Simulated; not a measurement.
Run report: Nb$_{4}$N$_{4}$F, single-point calculation (part 1 of 2)

The run: single-point calculation of Nb$_{4}$N$_{4}$F (slab, 9 atoms in the cell). Method and program: DFT PBEsol, scalar-relativistic, plane waves, PAW, no spin polarisation.

The structure derives from an entry of the Crystallography Open Database. It belongs to a series of runs on one base structure; here: F lifted by +2.00 A from its best place.

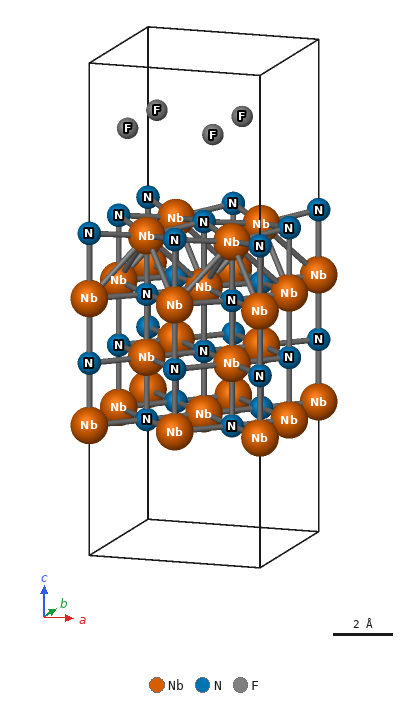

Figure 1. The structure (ball-and-stick view of the 2 × 2 repeat of the cell, with the vacuum cut short, seen slightly off an axis). An atom can appear more than once, as a periodic image.

## The input
```yaml
crystal:
  lattice:
    - [3.0974787948, 0.0, 0.0]
    - [0.0, 3.0974787948, 0.0]
    - [0.0, 0.0, 25.5707447811]
  atoms:
    - { symbol: Nb, position: [0.0, 0.0, 0.3324111234] }
    - { symbol: "N", position: [0.5, 0.5, 0.3324111234] }
    - { symbol: Nb, position: [0.5, 0.5, 0.4180655805] }
    - { symbol: "N", position: [0.0, 0.0, 0.4180655805] }
    - { symbol: Nb, position: [0.0, 0.0, 0.5068370839] }
    - { symbol: "N", position: [0.5, 0.5, 0.5045062838] }
    - { symbol: Nb, position: [0.5, 0.5, 0.5849961899] }
    - { symbol: "N", position: [0.0, 0.0, 0.5962768141] }
    - { symbol: F, position: [0.3333333333, 0.3333333333, 0.7351995899] }
basis:
  ecutwfc: 420
kpoints:
  mp_grid: { grid: [9, 9, 1] }
hamiltonian:
  xc: pbesol
scf:
  occupations: { method: gaussian, width: 0.1 }
output:
  forces: true
  stress: true
  eigenvalues: true
  write_density: true
  write_potential: true
  elf: true
  volumetric_format: npy
efield:
  axis: 3
  dipole_correction: true
  ramp_width: 0.04
```

Machine: 2 threads of Arm Neoverse N1, 24 GiB of memory available, shared host.

Launched with:
```bash
dft run input.yaml --threads 2 --pin off --max-ram 5120MiB --backend cpu --events-out ev --progress --plain --runs-dir out
```

## What the program printed
```
Engine: dft, aarch64-unknown-linux-gnu
Pseudopotentials: kind: paw
Pseudopotential: Nb, paw, valence charge 13, recommended cutoff 420 eV (normal), Nb.paw
Pseudopotential: N, paw, valence charge 5, recommended cutoff 420 eV (normal), N.paw
Pseudopotential: F, paw, valence charge 7, recommended cutoff 420 eV (normal), F.paw
Functional definition: PBEsol
  exchange = pbesol_x
  correlation = pbesol_c
Crystal: 9 atoms, lattice volume = 245.335 Å³
Basis set: ecut = 420 eV, 4829 PW (Γ), exchange–correlation on 48×48×360 points (8 copies of the dense FFT grid, shifted against one another)
Bands: 49, of which v1, the nominal top of the filled ones, is band 40 counted from 1 (39 counted from 0)
Symmetry: 2 space group operations
Space group: Cm (ITA 8), of the structure as read, at distance tolerance 6.3e-5 Å
k-points: 25 of 81 (time reversal used)
Non-local potential: Nb, projectors of the file, l = 0: 3, l = 1: 2, l = 2: 2, l = 3: 1
Non-local potential: N, projectors of the file, l = 0: 2, l = 1: 2, l = 2: 1
Non-local potential: F, projectors of the file, l = 0: 2, l = 1: 2, l = 2: 1
PAW form: soft (Blöchl's): semilocal exchange-correlation on the pseudo side does not see the compensation charge
PAW frozen core: Nb, regenerated for the run's functional, and the local potential with it (the file was generated under x = pbe(κ = 0.804, μ = 0.2195149727645171), c = pbe(β = 0.06672455060314922))
PAW frozen core: N, regenerated for the run's functional, and the local potential with it (the file was generated under x = pbe(κ = 0.804, μ = 0.2195149727645171), c = pbe(β = 0.06672455060314922))
PAW frozen core: F, regenerated for the run's functional, and the local potential with it (the file was generated under x = pbe(κ = 0.804, μ = 0.2195149727645171), c = pbe(β = 0.06672455060314922))
PAW one-centre angular grid: Nb, 590 points (default); XC on 64 Gauss nodes
PAW one-centre angular grid: N, 110 points (default); XC on 64 Gauss nodes
PAW one-centre angular grid: F, 110 points (default); XC on 64 Gauss nodes
Initial density: superposition of atomic densities (neutral atoms: chi_scale 0, normalization atom), corrected by the library's trained network
Initial wavefunctions: pseudopotential atomic-orbital guess
Functional: x = pbesol(κ = 0.804, μ = 0.12345679012345678), c = pbesol(β = 0.046)
SCF iter   1: F=—  HF=-20300.457878 eV  |F-HF|=—  |Δ(HF+E_count)|=         —  Δρ=4.07e-2  dr2=3.40e1  ethr=1.77e-3  p=-0.355 e·Å  D=-2.62e-1 V/Å  ΔV_dip=6.69 eV  dr2_dipole=2.29e1  V_vac-E_F(+/−)=10.54/3.85 eV  ⟨swp⟩=9.6  Hψ=6591  notcnv=0
efield: sawtooth ramp at fractional position 0.0138 (placed from the atoms, in the widest stretch of the axis that holds none; the zero of the levels goes with the place), width 0.0400; the density the first Hamiltonian is built on has a dipole p = -0.355 e·Å; the dipole correction subtracts the counter field D = -2.62e-1 V/Å, which shifts the + side's vacuum level by +6.69 eV against the − side's; the planar-averaged density in the ramp window peaks in size at 4.8e-5 e/Å³
preconditioner: auto → LDOS  [metal: Δε(μ)=0.044 eV  Ē_g=8.267 eV  σ=0.100 eV  W_gap=0.24  n_scr=54 (ndim 8)  ℏωp=16.3 eV  f_vac=0.538  D(μ)=4.31/eV (n_scr^D=14)  β→1.0]
SCF iter   2: F=—  HF=-20366.657656 eV  |F-HF|=—  |Δ(HF+E_count)|=    6.62e1  Δρ=2.68e-1  dr2=1.15e3  ethr=1.77e-3  p=-1.030 e·Å  D=-7.60e-1 V/Å  ΔV_dip=19.43 eV  dr2_dipole=6.46e2  V_vac-E_F(+/−)=22.06/2.63 eV  ⟨swp⟩=5.2  Hψ=3151  notcnv=0  defer=46  recentre
SCF iter   3: F=—  HF=-20300.894251 eV  |F-HF|=—  |Δ(HF+E_count)|=    6.58e1  Δρ=4.16e-2  dr2=3.04e1  ethr=1.77e-3  p=-0.319 e·Å  D=-2.35e-1 V/Å  ΔV_dip=6.01 eV  dr2_dipole=1.94e1  V_vac-E_F(+/−)=9.82/3.80 eV  ⟨swp⟩=3.8  Hψ=3148  notcnv=0  defer=56
SCF iter   4: F=—  HF=-20300.271845 eV  |F-HF|=—  |Δ(HF+E_count)|=   6.22e-1  Δρ=5.51e-2  dr2=2.47e1  ethr=1.77e-3  p=-0.388 e·Å  D=-2.86e-1 V/Å  ΔV_dip=7.32 eV  dr2_dipole=1.14e1  V_vac-E_F(+/−)=10.73/3.41 eV  ⟨swp⟩=2.5  Hψ=1621  notcnv=0  defer=48
SCF iter   5: F=—  HF=-20300.175236 eV  |F-HF|=—  |Δ(HF+E_count)|=   9.66e-2  Δρ=3.27e-2  dr2=1.91e1  ethr=1.77e-3  p=-0.358 e·Å  D=-2.64e-1 V/Å  ΔV_dip=6.75 eV  dr2_dipole=1.16e1  V_vac-E_F(+/−)=10.50/3.75 eV  ⟨swp⟩=1.3  Hψ=1433  notcnv=0  defer=41
SCF iter   6: F=—  HF=-20300.407366 eV  |F-HF|=—  |Δ(HF+E_count)|=   2.32e-1  Δρ=7.08e-2  dr2=6.00e1  ethr=1.77e-3  p=-0.404 e·Å  D=-2.98e-1 V/Å  ΔV_dip=7.62 eV  dr2_dipole=3.16e1  V_vac-E_F(+/−)=10.90/3.28 eV  ⟨swp⟩=1.1  Hψ=1355  notcnv=0  defer=42  recentre
SCF iter   7: F=—  HF=-20300.278932 eV  |F-HF|=—  |Δ(HF+E_count)|=   1.28e-1  Δρ=5.62e-2  dr2=3.08e1  ethr=1.77e-3  p=-0.397 e·Å  D=-2.93e-1 V/Å  ΔV_dip=7.49 eV  dr2_dipole=1.56e1  V_vac-E_F(+/−)=10.83/3.34 eV  ⟨swp⟩=1.0  Hψ=1379  notcnv=0  defer=42
SCF iter   8: F=—  HF=-20300.244992 eV  |F-HF|=—  |Δ(HF+E_count)|=   3.39e-2  Δρ=5.25e-2  dr2=3.23e1  ethr=1.77e-3  p=-0.402 e·Å  D=-2.97e-1 V/Å  ΔV_dip=7.58 eV  dr2_dipole=1.69e1  V_vac-E_F(+/−)=10.91/3.33 eV  ⟨swp⟩=1.1  Hψ=1182  notcnv=0  defer=42
SCF iter   9: F=—  HF=-20300.290552 eV  |F-HF|=—  |Δ(HF+E_count)|=   4.56e-2  Δρ=4.19e-2  dr2=2.33e1  ethr=1.77e-3  p=-0.372 e·Å  D=-2.75e-1 V/Å  ΔV_dip=7.02 eV  dr2_dipole=1.28e1  V_vac-E_F(+/−)=10.70/3.68 eV  ⟨swp⟩=1.9  Hψ=1333  notcnv=0  defer=42
SCF iter  10: F=—  HF=-20300.058491 eV  |F-HF|=—  |Δ(HF+E_count)|=   2.32e-1  Δρ=1.50e-2  dr2=2.68e0  ethr=1.77e-3  p=-0.394 e·Å  D=-2.91e-1 V/Å  ΔV_dip=7.44 eV  dr2_dipole=1.39e0  V_vac-E_F(+/−)=11.00/3.56 eV  ⟨swp⟩=1.0  Hψ=1426  notcnv=0  defer=42
SCF iter  11: F=—  HF=-20300.046399 eV  |F-HF|=—  |Δ(HF+E_count)|=   1.21e-2  Δρ=5.58e-3  dr2=3.76e-1  ethr=1.77e-3  p=-0.397 e·Å  D=-2.93e-1 V/Å  ΔV_dip=7.50 eV  dr2_dipole=2.01e-1  V_vac-E_F(+/−)=11.02/3.52 eV  ⟨swp⟩=1.0  Hψ=1153  notcnv=0  defer=42
SCF iter  12: F=—  HF=-20300.044716 eV  |F-HF|=—  |Δ(HF+E_count)|=   1.68e-3  Δρ=2.58e-3  dr2=8.94e-2  ethr=4.76e-4  p=-0.402 e·Å  D=-2.96e-1 V/Å  ΔV_dip=7.57 eV  dr2_dipole=4.31e-2  V_vac-E_F(+/−)=11.05/3.47 eV  ⟨swp⟩=1.0  Hψ=1184  notcnv=0  defer=44
SCF iter  13: F=—  HF=-20300.044203 eV  |F-HF|=—  |Δ(HF+E_count)|=   5.13e-4  Δρ=6.19e-4  dr2=2.99e-3  ethr=1.13e-4  p=-0.401 e·Å  D=-2.96e-1 V/Å  ΔV_dip=7.56 eV  dr2_dipole=1.33e-3  V_vac-E_F(+/−)=11.04/3.48 eV  ⟨swp⟩=1.2  Hψ=1250  notcnv=0  defer=44
SCF iter  14: F=—  HF=-20300.044158 eV  |F-HF|=—  |Δ(HF+E_count)|=   4.44e-5  Δρ=4.96e-4  dr2=3.95e-3  ethr=3.78e-6  p=-0.401 e·Å  D=-2.96e-1 V/Å  ΔV_dip=7.56 eV  dr2_dipole=2.14e-3  V_vac-E_F(+/−)=11.04/3.48 eV  ⟨swp⟩=1.7  Hψ=1474  notcnv=0  defer=44
SCF iter  15: F=—  HF=-20300.044136 eV  |F-HF|=—  |Δ(HF+E_count)|=   2.21e-5  Δρ=2.10e-4  dr2=4.97e-4  ethr=3.78e-6  p=-0.401 e·Å  D=-2.96e-1 V/Å  ΔV_dip=7.57 eV  dr2_dipole=2.96e-4  V_vac-E_F(+/−)=11.05/3.48 eV  ⟨swp⟩=1.0  Hψ=1154  notcnv=0  defer=44
SCF iter  16: F=—  HF=-20300.044134 eV  |F-HF|=—  |Δ(HF+E_count)|=   2.22e-6  Δρ=1.38e-4  dr2=1.50e-4  ethr=6.29e-7  p=-0.402 e·Å  D=-2.96e-1 V/Å  ΔV_dip=7.58 eV  dr2_dipole=6.18e-5  V_vac-E_F(+/−)=11.05/3.47 eV  ⟨swp⟩=1.4  Hψ=1191  notcnv=0  defer=44
SCF iter  17: F=—  HF=-20300.044136 eV  |F-HF|=—  |Δ(HF+E_count)|=   2.22e-6  Δρ=2.63e-5  dr2=1.96e-6  ethr=1.89e-7  p=-0.402 e·Å  D=-2.96e-1 V/Å  ΔV_dip=7.58 eV  dr2_dipole=2.00e-8  V_vac-E_F(+/−)=11.05/3.47 eV  ⟨swp⟩=1.4  Hψ=1188  notcnv=0  defer=44
SCF iter  18: F=—  HF=-20300.044226 eV  |F-HF|=—  |Δ(HF+E_count)|=   8.93e-5  Δρ=2.06e-5  dr2=2.92e-6  ethr=2.49e-9  p=-0.402 e·Å  D=-2.96e-1 V/Å  ΔV_dip=7.58 eV  dr2_dipole=1.06e-6  V_vac-E_F(+/−)=11.05/3.47 eV  ⟨swp⟩=3.4  Hψ=1895  notcnv=0  defer=45
SCF iter  19: F=—  HF=-20300.044226 eV  |F-HF|=—  |Δ(HF+E_count)|=   3.03e-8  Δρ=9.63e-6  dr2=6.24e-7  ethr=2.49e-9  p=-0.402 e·Å  D=-2.96e-1 V/Å  ΔV_dip=7.58 eV  dr2_dipole=2.02e-7  V_vac-E_F(+/−)=11.05/3.47 eV  ⟨swp⟩=1.6  Hψ=1195  notcnv=0  defer=44
SCF iter  20: F=-20300.044226 eV  HF=-20300.044226 eV  |F-HF|=4.88e-8  |Δ(HF+E_count)|=   1.57e-8  Δρ=3.98e-6  dr2=5.14e-8  ethr=1.27e-10  p=-0.402 e·Å  D=-2.96e-1 V/Å  ΔV_dip=7.58 eV  dr2_dipole=1.59e-8  V_vac-E_F(+/−)=11.05/3.47 eV  ⟨swp⟩=21.2  Hψ=12146  notcnv=0
SCF 1 converged in 20 iterations: F = -20300.044226 eV  dr2 = 5.14e-8
  greatest PAW one-centre occupation: 0.998 electrons in one spin orbital (limit 2), on the Nb atom at site 6 (counted from 0), in its partial waves of l = 0
```

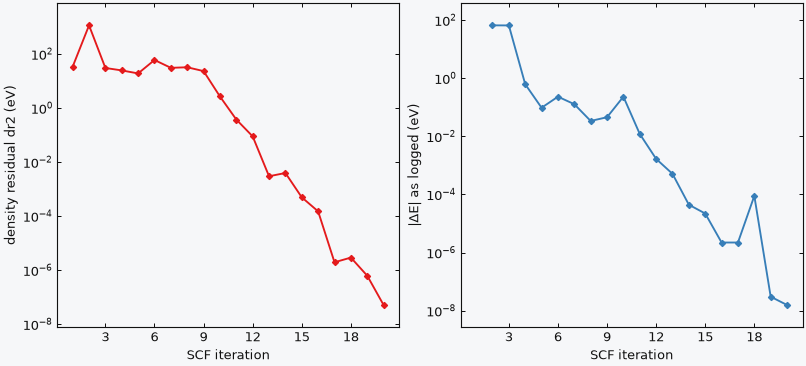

Figure 2. Convergence of the self-consistent field: density residual dr2 and size of the energy change against the SCF iteration. The residual falls unevenly and jumps up by a factor of two or more 2 times on the way down.

Run time: the PBEsol single point behind this (9 atoms in its input) needed 53 s (wall time) on 2 threads of Arm Neoverse N1. The machine was shared, and the program was a development build.
